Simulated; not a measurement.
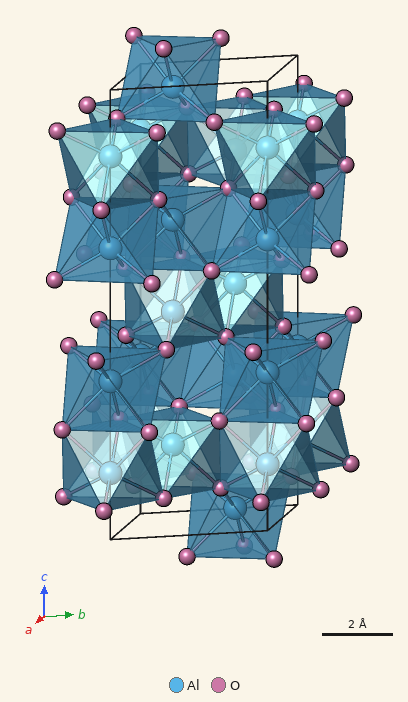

Fig. 1: The input geometry (polyhedral view of the cell 3 times as large as that of the calculation, set on its symmetry axes, seen slightly off an axis; polyhedra are completed across the faces of the cell).

## Geometry relaxation of Al2O3

- system: Al2O3 (R-3c, 10 atoms in the cell)
- method: DFT PBE, scalar-relativistic, plane waves, PAW, no spin polarisation

The structure derives from a Materials Project entry.

**Input**
```yaml
crystal:
  lattice:
    - [2.4025136104, 1.3870918797, 4.3720844159]
    - [-2.4025136104, 1.3870918797, 4.3720844159]
    - [0.0, -2.7741837594, 4.3720844159]
  atoms:
    - { symbol: Al, position: [0.147904, 0.147904, 0.147904] }
    - { symbol: Al, position: [0.352096, 0.352096, 0.352096] }
    - { symbol: Al, position: [0.647904, 0.647904, 0.647904] }
    - { symbol: Al, position: [0.852096, 0.852096, 0.852096] }
    - { symbol: O, position: [0.9438545, 0.5561455, 0.25] }
    - { symbol: O, position: [0.4438545, 0.75, 0.0561455] }
    - { symbol: O, position: [0.5561455, 0.25, 0.9438545] }
    - { symbol: O, position: [0.25, 0.9438545, 0.5561455] }
    - { symbol: O, position: [0.75, 0.0561455, 0.4438545] }
    - { symbol: O, position: [0.0561455, 0.4438545, 0.75] }
basis:
  ecutwfc: 420
kpoints:
  mp_grid: { grid: [6, 6, 6] }
hamiltonian:
  xc: pbe
scf:
  occupations: { method: gaussian, width: 0.02 }
output:
  forces: true
  stress: true
  eigenvalues: true
relax:
  adjacent_minimum: "off"
  f_tol: 0.005
  max_steps: 80
  cell: { stress_tol: 0.05 }
```

Machine: 8 threads of Arm Neoverse V2, 24 GiB of memory available, shared host.

Run as:
```bash
dft run input.yaml --threads 8 --pin off --max-ram 16384MiB --backend cpu --events-out ev --progress --plain --runs-dir out
```

**Output**
```
Engine: dft, aarch64-unknown-linux-gnu
Pseudopotentials: kind: paw
Pseudopotential: Al, paw, valence charge 3, recommended cutoff 420 eV (normal), Al.paw
Pseudopotential: O, paw, valence charge 6, recommended cutoff 420 eV (normal), O.paw
Functional definition: PBE
  parameter kappa = 0.804
  parameter beta = 0.06672455060314922
  exchange = pbe_x(kappa = kappa, mu = beta*pi^2/3)
  correlation = pbe_c(beta = beta)
Crystal: 10 atoms, lattice volume = 87.420 Å³
Basis set: ecut = 420 eV, 1707 PW (Γ), exchange–correlation on 72×72×72 points (8 copies of the dense FFT grid, shifted against one another)
Bands: 34, of which v1, the nominal top of the filled ones, is band 24 counted from 1 (23 counted from 0)
Symmetry: 12 space group operations
Space group: R-3c (ITA 167), of the structure as read, at distance tolerance 4.4e-5 Å
k-points: 32 of 216
Non-local potential: Al, projectors of the file, l = 0: 2, l = 1: 2, l = 2: 1
Non-local potential: O, projectors of the file, l = 0: 2, l = 1: 2, l = 2: 1
PAW form: soft (Blöchl's): semilocal exchange-correlation on the pseudo side does not see the compensation charge
PAW one-centre angular grid: Al, 110 points (default); XC on 64 Gauss nodes
PAW one-centre angular grid: O, 110 points (default); XC on 64 Gauss nodes
Initial density: superposition of atomic densities (neutral atoms: chi_scale 0, normalization atom), corrected by the library's trained network
Initial wavefunctions: pseudopotential atomic-orbital guess
Functional: x = pbe(κ = 0.804, μ = 0.2195149727645171), c = pbe(β = 0.06672455060314922)
SCF iter   1: F=—  HF=-5569.606443 eV  |F-HF|=—  |Δ(HF+E_count)|=         —  Δρ=1.68e-3  dr2=1.28e-3  ethr=1.77e-3  ⟨swp⟩=7.7  Hψ=5764  notcnv=0  defer=2
preconditioner: auto → Resta (q_TF=auto, 2.469 Å⁻¹)  ε∞=3.5  [insulator: Δε(μ)=5.871 eV  Ē_g=17.253 eV  σ=0.020 eV  W_gap=1.00  n_scr=20 (ndim 8)  ℏωp=27.5 eV  f_vac=0.000  D(μ)=0.00/eV (n_scr^D=0)  ε∞_Penn≈3.5]
SCF iter   2: F=—  HF=-5569.607915 eV  |F-HF|=—  |Δ(HF+E_count)|=   1.47e-3  Δρ=8.68e-4  dr2=2.90e-4  ethr=2.66e-6  ⟨swp⟩=2.2  Hψ=2305  notcnv=0  defer=121
SCF iter   3: F=—  HF=-5569.608515 eV  |F-HF|=—  |Δ(HF+E_count)|=   6.01e-4  Δρ=2.32e-4  dr2=2.83e-5  ethr=6.05e-7  ⟨swp⟩=2.0  Hψ=1691  notcnv=0  defer=121
SCF iter   4: F=—  HF=-5569.608583 eV  |F-HF|=—  |Δ(HF+E_count)|=   6.79e-5  Δρ=5.12e-5  dr2=1.23e-6  ethr=5.90e-8  ⟨swp⟩=2.0  Hψ=1530  notcnv=0  defer=121
iter 5 did not close the SCF: its close was put off for the readings that it lacked (scf_convergence_deferred on its scf_iter line)
SCF iter   5: F=-5569.608584 eV  HF=-5569.608584 eV  |F-HF|=2.95e-8  |Δ(HF+E_count)|=   1.16e-6  Δρ=1.21e-5  dr2=6.14e-8  ethr=2.56e-9  ⟨swp⟩=2.0  Hψ=1715  notcnv=0  defer=121
SCF iter   6: F=-5569.608584 eV  HF=-5569.608584 eV  |F-HF|=1.59e-9  |Δ(HF+E_count)|=   7.99e-9  Δρ=2.52e-6  dr2=3.09e-9  ethr=1.28e-10  ⟨swp⟩=8.1  Hψ=4898  notcnv=0
SCF 1 converged in 6 iterations: F = -5569.608584 eV  dr2 = 3.09e-9
  greatest PAW one-centre occupation: 0.858 electrons in one spin orbital (limit 2), on the O atom at site 6 (counted from 0), in its partial waves of l = 0
relax step   1: F+E_penalty+E_count = -5569.60858448 eV  Δ(F+E_penalty+E_count) = +0.000e0 eV  max|allowed force component| = 8.953e-3 eV/Å  Δτ_max = 0.0000 Å  P = +0.504 GPa  Ω = 87.420 Å³  (6 SCF iters, dr2 threshold 1.00e-7 eV, accepted)
Crystal: 10 atoms, lattice volume = 87.500 Å³
Initial density: handed on by an earlier stage of this run
Initial wavefunctions: those handed on with the density
iter 1 solved again at ethr=6.22e-8 eV; its pass at ethr=3.10e-3 eV (dr2=2.98e-5 eV) is discarded
SCF iter   1: F=—  HF=-5569.608334 eV  |F-HF|=—  |Δ(HF+E_count)|=         —  Δρ=1.97e-4  dr2=2.88e-5  ethr=6.22e-8  ⟨swp⟩=3.0  Hψ=4599  notcnv=0
preconditioner: auto → Resta (q_TF=auto, 2.468 Å⁻¹)  ε∞=3.5  [insulator: Δε(μ)=5.865 eV  Ē_g=17.248 eV  σ=0.020 eV  W_gap=1.00  n_scr=20 (ndim 8)  ℏωp=27.5 eV  f_vac=0.000  D(μ)=0.00/eV (n_scr^D=0)  ε∞_Penn≈3.5]
SCF iter   2: F=—  HF=-5569.608359 eV  |F-HF|=—  |Δ(HF+E_count)|=   2.48e-5  Δρ=4.83e-5  dr2=1.49e-6  ethr=6.00e-8  ⟨swp⟩=2.0  Hψ=1656  notcnv=0
SCF iter   3: F=-5569.608359 eV  HF=-5569.608359 eV  |F-HF|=4.07e-8  |Δ(HF+E_count)|=   2.94e-7  Δρ=2.47e-5  dr2=4.61e-7  ethr=1.47e-9  ⟨swp⟩=6.1  Hψ=4449  notcnv=0
SCF 2 converged in 3 iterations: F = -5569.608359 eV  dr2 = 4.61e-7
  greatest PAW one-centre occupation: 0.858 electrons in one spin orbital (limit 2), on the O atom at site 8 (counted from 0), in its partial waves of l = 0
relax step   2: F+E_penalty+E_count = -5569.60835890 eV  Δ(F+E_penalty+E_count) = +2.256e-4 eV  max|allowed force component| = 9.042e-3 eV/Å  Δτ_max = 0.0001 Å  P = +0.279 GPa  Ω = 87.500 Å³  energy of the carried Pulay correction = -4.303e-4 eV  (3 SCF iters, dr2 threshold 7.05e-7 eV, accepted)
Crystal: 10 atoms, lattice volume = 87.607 Å³
iter 1 solved again at ethr=1.13e-7 eV; its pass at ethr=3.10e-3 eV (dr2=5.43e-5 eV) is discarded
SCF iter   1: F=—  HF=-5569.607866 eV  |F-HF|=—  |Δ(HF+E_count)|=         —  Δρ=2.55e-4  dr2=5.25e-5  ethr=1.13e-7  ⟨swp⟩=2.2  Hψ=4128  notcnv=0
preconditioner: auto → Resta (q_TF=auto, 2.468 Å⁻¹)  ε∞=3.5  [insulator: Δε(μ)=5.850 eV  Ē_g=17.233 eV  σ=0.020 eV  W_gap=1.00  n_scr=20 (ndim 8)  ℏωp=27.5 eV  f_vac=0.000  D(μ)=0.00/eV (n_scr^D=0)  ε∞_Penn≈3.5]
SCF iter   2: F=—  HF=-5569.607884 eV  |F-HF|=—  |Δ(HF+E_count)|=   1.78e-5  Δρ=7.48e-5  dr2=3.91e-6  ethr=1.09e-7  ⟨swp⟩=2.0  Hψ=1653  notcnv=0
SCF iter   3: F=—  HF=-5569.607884 eV  |F-HF|=—  |Δ(HF+E_count)|=   4.46e-7  Δρ=3.77e-5  dr2=1.18e-6  ethr=8.14e-9  ⟨swp⟩=1.0  Hψ=1088  notcnv=0
SCF iter   4: F=-5569.607884 eV  HF=-5569.607884 eV  |F-HF|=2.45e-8  |Δ(HF+E_count)|=   1.54e-7  Δρ=5.57e-6  dr2=2.78e-8  ethr=4.44e-10  ⟨swp⟩=3.1  Hψ=4316  notcnv=0
SCF 3 converged in 4 iterations: F = -5569.607884 eV  dr2 = 2.78e-8
  greatest PAW one-centre occupation: 0.858 electrons in one spin orbital (limit 2), on the O atom at site 9 (counted from 0), in its partial waves of l = 0
relax step   3: F+E_penalty+E_count = -5569.60788382 eV  Δ(F+E_penalty+E_count) = +4.751e-4 eV  max|allowed force component| = 4.226e-3 eV/Å  Δτ_max = 0.0003 Å  P = -0.014 GPa  Ω = 87.607 Å³  energy of the carried Pulay correction = -9.999e-4 eV  (4 SCF iters, dr2 threshold 2.13e-7 eV, accepted)
Initial wavefunctions: pseudopotential atomic-orbital guess (no wavefunctions were taken with the density)
iter 1 solved again at ethr=2.34e-8 eV; its pass at ethr=3.10e-3 eV (dr2=1.12e-5 eV) is discarded
SCF iter   1: F=—  HF=-5569.608786 eV  |F-HF|=—  |Δ(HF+E_count)|=         —  Δρ=8.90e-5  dr2=2.12e-7  ethr=2.34e-8  ⟨swp⟩=3.6  Hψ=9111  notcnv=0
preconditioner: auto → Resta (q_TF=auto, 2.468 Å⁻¹)  ε∞=3.5  [insulator: Δε(μ)=5.852 eV  Ē_g=17.234 eV  σ=0.020 eV  W_gap=1.00  n_scr=20 (ndim 8)  ℏωp=27.5 eV  f_vac=0.000  D(μ)=0.00/eV (n_scr^D=0)  ε∞_Penn≈3.5]
SCF iter   2: F=—  HF=-5569.608858 eV  |F-HF|=—  |Δ(HF+E_count)|=   7.21e-5  Δρ=4.49e-5  dr2=6.12e-8  ethr=4.41e-10  ⟨swp⟩=2.9  Hψ=1955  notcnv=0
SCF iter   3: F=—  HF=-5569.608871 eV  |F-HF|=—  |Δ(HF+E_count)|=   1.31e-5  Δρ=4.25e-6  dr2=5.14e-9  ethr=1.28e-10  ⟨swp⟩=2.4  Hψ=1757  notcnv=0
SCF iter   4: F=—  HF=-5569.608871 eV  |F-HF|=—  |Δ(HF+E_count)|=   5.39e-8  Δρ=1.10e-6  dr2=6.02e-10  ethr=1.07e-11  ⟨swp⟩=2.0  Hψ=1661  notcnv=0
SCF iter   5: F=-5569.608871 eV  HF=-5569.608871 eV  |F-HF|=5.09e-11  |Δ(HF+E_count)|=   5.37e-9  Δρ=1.59e-7  dr2=2.01e-11  ethr=1.00e-12  ⟨swp⟩=4.8  Hψ=3873  notcnv=0
SCF 4 converged in 5 iterations: F = -5569.608871 eV  dr2 = 2.01e-11
relax step   4: F+E_penalty+E_count = -5569.60887129 eV  Δ(F+E_penalty+E_count) = -9.875e-4 eV  max|allowed force component| = 4.175e-3 eV/Å  Δτ_max = 0.0000 Å  P = +0.008 GPa  Ω = 87.607 Å³  stress off target by 1.59e-2 GPa  SCF on the basis re-selected at this cell (its energy is not comparable with the rows above)  (5 SCF iters)
```

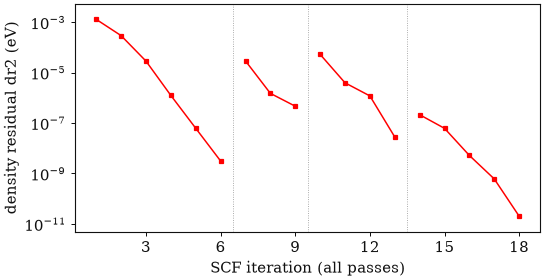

Fig. 2: Convergence of the self-consistent field: density residual dr2 against the SCF iteration. The dotted lines part the SCF passes of the relaxation: geometry steps, rejected trials and re-solves on a re-selected basis. The passes take 6, 3, 4 and 5 iterations.

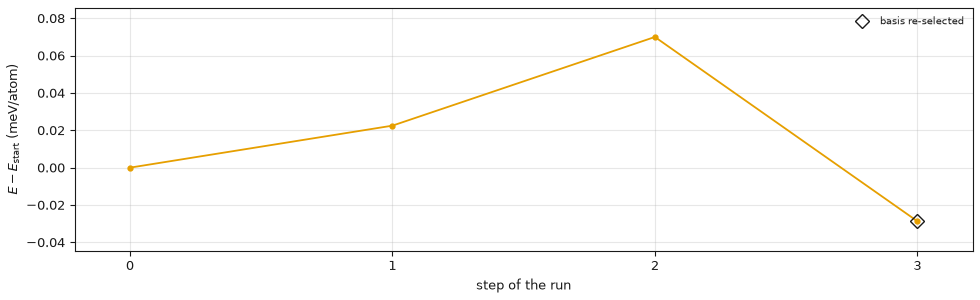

Fig. 3: Progress of the relaxation, step by step (the first geometry is step 0 here and step 1 in the log). Over 2 geometry steps the energy rises by 0.1 meV per atom. The largest force component goes from 0.009 to 0.0042 eV/Å. The pressure goes from 0.50 to 0.01 GPa. No atom moves by more than 0.005 Å relative to the cell. A last SCF at the same geometry on a re-selected plane-wave basis shifts the energy by −0.1 meV per atom.

```
basis re-selected at this cell: Δ(F+E_penalty+E_count) = -9.875e-4 eV, ΔP = +0.021 GPa vs the last step (what re-selecting the basis moved, of the pressure what is left beyond the Pulay correction that the steps carried, after the strain that the cell walked since its last selection, with what the two solves' SCF thresholds leave and, on support functions, any second-order correction that the steps lacked; it is no measure of the basis error at this ecutwfc). This SCF's stress stands 1.59e-2 GPa from its target on what of the cell is left free (relax.cell.stress_tol is 5.00e-2 GPa) and its largest allowed force component is 4.18e-3 eV/Å (relax.f_tol is 5.00e-3 eV/Å): within both
SCF converged after 5 iterations
Free energy (F): -5569.608871 eV
Harris-Foulkes:  -5569.608871 eV  (|F-HF|=5.09e-11)
Internal energy: -5569.608871 eV  (E = F + TS)
E sigma→0 (E₀):  -5569.608871 eV
Fermi energy:    10.284011 eV
--- Per-component energies (eV) ---
  E_band       = 52.925757
  E_kinetic    = 1178.337398
  E_local      = -2008.527975  (includes V_loc(G=0)·N_el)
  E_nonlocal   = 323.390013
  E_hartree    = 743.836692
  E_xc         = -612.292500
  E_vxc        = -695.390373  (∫ρ·V_xc dr)
  E_paw        = -2820.979791  (= ΣΔE_a)
  E_vpaw       = -232.571811  (= ΣTr[D̂ρ^β])
  E_aug_tail   = 0.015143  (compensation charges beyond the density's cutoff)
  E_ewald      = -2373.387851
  E_smearing   = -0.000000  (= −TS)
  E_closure    = -0.000000  (closes the sum)
  Σ components = -5569.608871   (vs F -5569.608871, Δ=0.00e0)
--- Forces (eV/Å), atoms counted from 1 ---
  atom   1  Al     0.00000000    -0.00000000    -0.00417523
  atom   2  Al     0.00000000     0.00000000     0.00417523
  atom   3  Al     0.00000000    -0.00000000    -0.00417523
  atom   4  Al    -0.00000000     0.00000000     0.00417523
  atom   5  O     -0.00206381    -0.00000000    -0.00000000
  atom   6  O     -0.00103191    -0.00178731     0.00000000
  atom   7  O      0.00103191     0.00178731    -0.00000000
  atom   8  O      0.00103191    -0.00178731     0.00000000
  atom   9  O     -0.00103191     0.00178731    -0.00000000
  atom  10  O      0.00206381     0.00000000     0.00000000
  max |Σ_I F_I| component: 2.60e-18 eV/Å
--- Stress (GPa, compression-positive) ---
        0.015946       0.000000      -0.000000
        0.000000       0.015946       0.000000
       -0.000000       0.000000      -0.008667
  P = ⅓ Tr σ = 0.0077 GPa (0.077 kbar)
--- Band table (eV; the first three rows and the last of 32) ---
  k-point 0: bands = ["-11.6328", "-9.4213", "-9.1591", "-9.1591", "-8.8576", "-8.8576", "0.6267", "1.5883", "1.9868", "1.9868", "3.0744", "3.2038", "3.2038", "4.1855", "4.4734", "5.9877", "5.9877", "6.1262", "6.1262", "6.8992", "6.8992", "7.3286", "7.3286", "7.3582", "13.2098", "16.2826", "17.7506", "18.6435", "18.6435", "18.7974", "19.5274", "19.5274", "19.6203", "20.5189"]
  k-point 1: bands = ["-11.4956", "-9.4903", "-9.2347", "-9.1848", "-8.9218", "-8.8674", "0.7751", "1.3612", "1.8040", "2.5518", "2.5805", "3.1417", "4.0392", "4.7122", "4.7531", "5.5178", "5.8847", "6.0212", "6.1885", "6.5211", "6.7154", "7.0333", "7.2922", "7.3158", "13.8453", "16.7762", "17.3542", "18.3195", "18.3413", "18.6517", "19.6315", "19.7577", "20.0614", "20.0742"]
  k-point 2: bands = ["-11.1063", "-9.9228", "-9.2102", "-9.1832", "-9.0577", "-8.9282", "0.9629", "1.4105", "1.6310", "2.4465", "3.2055", "3.6548", "4.4097", "5.0374", "5.1487", "5.2535", "5.5720", "5.7029", "5.9660", "6.0419", "6.5574", "6.8431", "7.1533", "7.1909", "15.1620", "16.8819", "17.2574", "17.5572", "18.0601", "18.6034", "19.4274", "19.5905", "20.0532", "20.6176"]
  k-point 31: bands = ["-10.6809", "-10.6809", "-9.0259", "-9.0259", "-9.0259", "-9.0259", "1.9033", "1.9033", "3.0676", "3.0676", "3.0676", "3.0676", "3.3622", "3.3622", "5.1869", "5.1869", "5.4419", "5.4419", "5.4419", "5.4419", "7.0078", "7.0078", "7.0078", "7.0078", "15.7164", "15.7164", "18.2307", "18.2307", "19.4514", "19.4514", "19.8425", "19.8425", "19.8425", "19.8425"]
--- Relaxed structure (3 steps of the walk, 3 accepted, 1 SCFs on fresh bases) ---
  F+E_penalty+E_count = -5569.60887129 eV   max|allowed force component| = 4.175e-3 eV/Å   (the final SCF, on the basis selected at the relaxed cell)
  cell:  # Å, volume = 87.6066 Å³
    - [2.4042988063366764, 1.388122563050776, 4.3749117470029395]
    - [-2.4042988063366764, 1.388122563050776, 4.3749117470029395]
    - [1.1322524576293183e-36, -2.7762451261015517, 4.3749117470029395]
  atoms:
    - { symbol: Al, position: [0.14787489350290542, 0.14787489350290542, 0.14787489350290545] }
    - { symbol: Al, position: [0.35212510649709455, 0.35212510649709455, 0.3521251064970946] }
    - { symbol: Al, position: [0.6478748935029054, 0.6478748935029054, 0.6478748935029055] }
    - { symbol: Al, position: [0.8521251064970944, 0.8521251064970944, 0.8521251064970945] }
    - { symbol: O, position: [0.9438371958130714, 0.5561628041869284, 0.25] }
    - { symbol: O, position: [0.4438371958130713, 0.7499999999999998, 0.05616280418692865] }
    - { symbol: O, position: [0.5561628041869285, 0.25000000000000006, 0.9438371958130714] }
    - { symbol: O, position: [0.25000000000000006, 0.9438371958130714, 0.5561628041869285] }
    - { symbol: O, position: [0.7499999999999998, 0.056162804186928594, 0.44383719581307135] }
    - { symbol: O, position: [0.056162804186928594, 0.44383719581307135, 0.7499999999999998] }
```

**Trajectory as extended XYZ (Å, eV, eV/Å), 4 frames, from step=1 to step=4**
```
10
Lattice="2.4025 1.3871 4.3721 -2.4025 1.3871 4.3721 0.0000 -2.7742 4.3721" Properties=species:S:1:pos:R:3:forces:R:3 step=1 energy=-5569.60858 pressure_GPa=0.50
Al    0.0000    0.0000    1.9399    0.0000   0.0000  -0.0090
Al    0.0000    0.0000    4.6182    0.0000   0.0000   0.0090
Al    0.0000    0.0000    8.4981    0.0000   0.0000  -0.0090
Al    0.0000    0.0000   11.1763    0.0000   0.0000   0.0090
O     0.9315    1.3871    7.6511   -0.0069   0.0000   0.0000
O    -0.7355    1.5002    5.4651   -0.0035  -0.0060   0.0000
O     0.7355   -1.5002    7.6511    0.0035   0.0060   0.0000
O    -1.6670    0.1131    7.6511    0.0035  -0.0060   0.0000
O     1.6670   -0.1131    5.4651   -0.0035   0.0060   0.0000
O    -0.9315   -1.3871    5.4651    0.0069   0.0000   0.0000
10
Lattice="2.4034 1.3876 4.3728 -2.4034 1.3876 4.3728 0.0000 -2.7752 4.3728" Properties=species:S:1:pos:R:3:forces:R:3 step=2 energy=-5569.60836 pressure_GPa=0.28
Al    0.0000    0.0000    1.9402    0.0000   0.0000  -0.0090
Al    0.0000    0.0000    4.6190    0.0000   0.0000   0.0090
Al    0.0000    0.0000    8.4993    0.0000   0.0000  -0.0090
Al    0.0000    0.0000   11.1782    0.0000   0.0000   0.0090
O     0.9317    1.3876    7.6524   -0.0030   0.0000   0.0000
O    -0.7359    1.5007    5.4660   -0.0015  -0.0026   0.0000
O     0.7359   -1.5007    7.6524    0.0015   0.0026   0.0000
O    -1.6676    0.1131    7.6524    0.0015  -0.0026   0.0000
O     1.6676   -0.1131    5.4660   -0.0015   0.0026   0.0000
O    -0.9317   -1.3876    5.4660    0.0030   0.0000   0.0000
10
Lattice="2.4043 1.3881 4.3749 -2.4043 1.3881 4.3749 0.0000 -2.7762 4.3749" Properties=species:S:1:pos:R:3:forces:R:3 step=3 energy=-5569.60788 pressure_GPa=-0.01
Al    0.0000    0.0000    1.9408    0.0000   0.0000  -0.0042
Al    0.0000    0.0000    4.6215    0.0000   0.0000   0.0042
Al    0.0000    0.0000    8.5032    0.0000   0.0000  -0.0042
Al    0.0000    0.0000   11.1839    0.0000   0.0000   0.0042
O     0.9321    1.3881    7.6561   -0.0021   0.0000   0.0000
O    -0.7361    1.5013    5.4686   -0.0010  -0.0018   0.0000
O     0.7361   -1.5013    7.6561    0.0010   0.0018   0.0000
O    -1.6682    0.1131    7.6561    0.0010  -0.0018   0.0000
O     1.6682   -0.1131    5.4686   -0.0010   0.0018   0.0000
O    -0.9321   -1.3881    5.4686    0.0021   0.0000   0.0000
10
Lattice="2.4043 1.3881 4.3749 -2.4043 1.3881 4.3749 0.0000 -2.7762 4.3749" Properties=species:S:1:pos:R:3:forces:R:3 step=4 energy=-5569.60887 pressure_GPa=0.01
Al    0.0000    0.0000    1.9408    0.0000   0.0000  -0.0042
Al    0.0000    0.0000    4.6215    0.0000   0.0000   0.0042
Al    0.0000    0.0000    8.5032    0.0000   0.0000  -0.0042
Al    0.0000    0.0000   11.1839    0.0000   0.0000   0.0042
O     0.9321    1.3881    7.6561   -0.0021   0.0000   0.0000
O    -0.7361    1.5013    5.4686   -0.0010  -0.0018   0.0000
O     0.7361   -1.5013    7.6561    0.0010   0.0018   0.0000
O    -1.6682    0.1131    7.6561    0.0010  -0.0018   0.0000
O     1.6682   -0.1131    5.4686   -0.0010   0.0018   0.0000
O    -0.9321   -1.3881    5.4686    0.0021   0.0000   0.0000
```

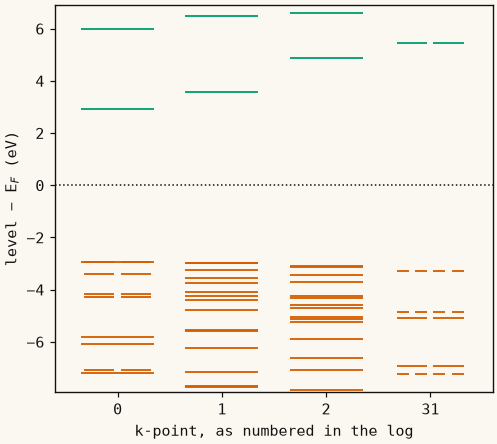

Fig. 4: Kohn–Sham levels near the Fermi level (dotted) at the few k-points that the log prints; levels within 0.02 eV of each other stand side by side. Among these points the highest filled and lowest empty levels are 5.85 eV apart, which is the gap on the mesh.

**Results in brief**

| quantity | value |
| --- | --- |
| outcome | converged |
| space group (tolerance 0.01 Å) | R-3c (167) |
| electrons treated | 48 |
| free energy | −5569.6089 eV |
| Fermi energy | 10.284 eV |
| gap on the k-point mesh | 5.85 eV |
| pressure | 0.01 GPa |
| final volume | 87.61 Å³ |
| largest force (length of the vector) at the end | 0.004 eV/Å |
| final cell | a = 5.181 Å, b = 5.181 Å, c = 5.181 Å, α = 55.29°, β = 55.29°, γ = 55.29° |
| wall time | 3 s (CPU time 21 s) |
| peak memory | 0.51 GiB |
